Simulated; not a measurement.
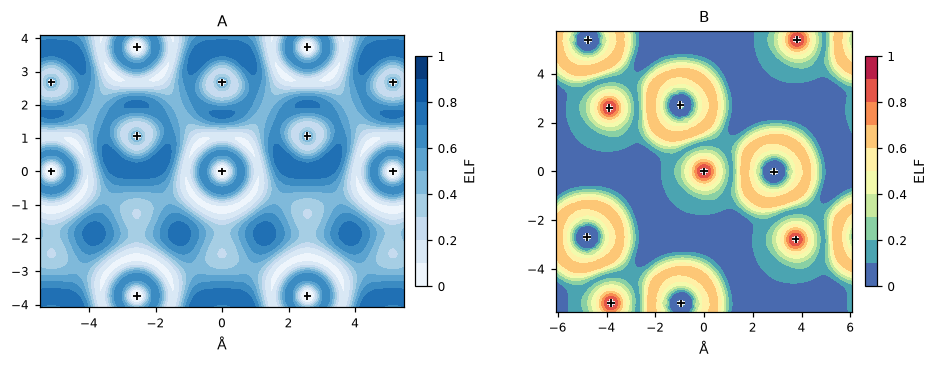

The ELF of 2 systems, each on a plane through atoms (crosses mark nuclei in the plane).

These are results of DFT PBE, scalar-relativistic, plane waves, PAW, not measurements.

System 1: Cd$_{15}$Te$_{16}$ (cell charge −2, with a compensating background) (cell with a defect), the (100) plane of the calculation cell. The program warned that a starting moment wasn't kept; spin-polarised, but the moments vanished.

```
Cd Te
1.0
    -6.61737    6.61737   -6.61737
    -6.61737   -6.61737    6.61737
     6.61737    6.61737    6.61737
Cd Te
15 16
Direct
  0.76242 0.25342 0.00016
  0.76249 0.99947 0.25410
  0.49959 0.49950 0.00012
  0.49073 0.23670 0.23730
  0.49952 0.99944 0.50010
  0.25352 0.76245 0.00005
  0.23680 0.49064 0.23738
  0.23684 0.23673 0.49131
  0.25344 0.99948 0.76276
  0.99960 0.76217 0.25396
  0.99953 0.49944 0.50012
  0.99956 0.25345 0.76300
  0.74563 0.74558 0.50889
  0.74563 0.50840 0.74612
  0.50843 0.74557 0.74621
  0.99968 0.99947 0.23056
  0.74970 0.24762 0.24830
  0.75141 0.99954 0.50208
  0.49765 0.49756 0.24999
  0.49765 0.24935 0.49815
  0.50150 0.99949 0.75193
  0.24779 0.74959 0.24823
  0.24945 0.49757 0.49820
  0.24773 0.24771 0.75022
  0.22993 0.99959 0.00003
  0.99955 0.75125 0.50198
  0.99959 0.50146 0.75197
  0.99961 0.22985 0.00019
  0.76915 0.76912 0.76965
  0.75136 0.50139 0.00005
  0.50155 0.75134 0.00015
```

System 2: Ti$_{5}$Si$_{3}$, the (11̄0) plane of the conventional cell. Space group P6₃/mcm; computed without spin polarisation.

```
Ti Si
1.0
     7.47005    0.00000    0.00000
    -3.73502    6.46925    0.00000
     0.00000    0.00000    5.13037
Ti Si
10 6
Direct
  0.33333 0.66667 0.00000
  0.66667 0.33333 0.50000
  0.66667 0.33333 0.00000
  0.33333 0.66667 0.50000
  0.25037 0.00000 0.25000
  0.25037 0.25037 0.75000
  0.00000 0.25037 0.25000
  0.74963 0.00000 0.75000
  0.74963 0.74963 0.25000
  0.00000 0.74963 0.75000
  0.60819 0.00000 0.25000
  0.60819 0.60819 0.75000
  0.00000 0.60819 0.25000
  0.39181 0.00000 0.75000
  0.39181 0.39181 0.25000
  0.00000 0.39181 0.75000
```

### Match each panel to its system.

Panel A is system 2, Ti$_{5}$Si$_{3}$: the plane holds Ti and Si. Panel B is system 1, Cd$_{15}$Te$_{16}$: the plane holds Cd and Te. Cd–Te (2.88 Å): the ELF peaks at about 0.70 in the valence shell of Te, 1.3 Å from its nucleus, and drops to about 0.15 between the two atoms.

Wall-clock times: PBE cell relaxation (16 atoms), 66 s on 4 threads of AMD EPYC 7R43 (Zen 3); PBE relaxation (31 atoms), 7 min on 8 threads of Intel Xeon Platinum 8259CL (Skylake/Cascade Lake). Launch command of the longer: `dft run input.yaml --threads 8 --pin off --max-ram 22528MiB --backend cpu --events-out ev --progress --plain --runs-dir out`. Each time covers all that its run computed. The hosts were shared, so the times are rough. The program was a development build.
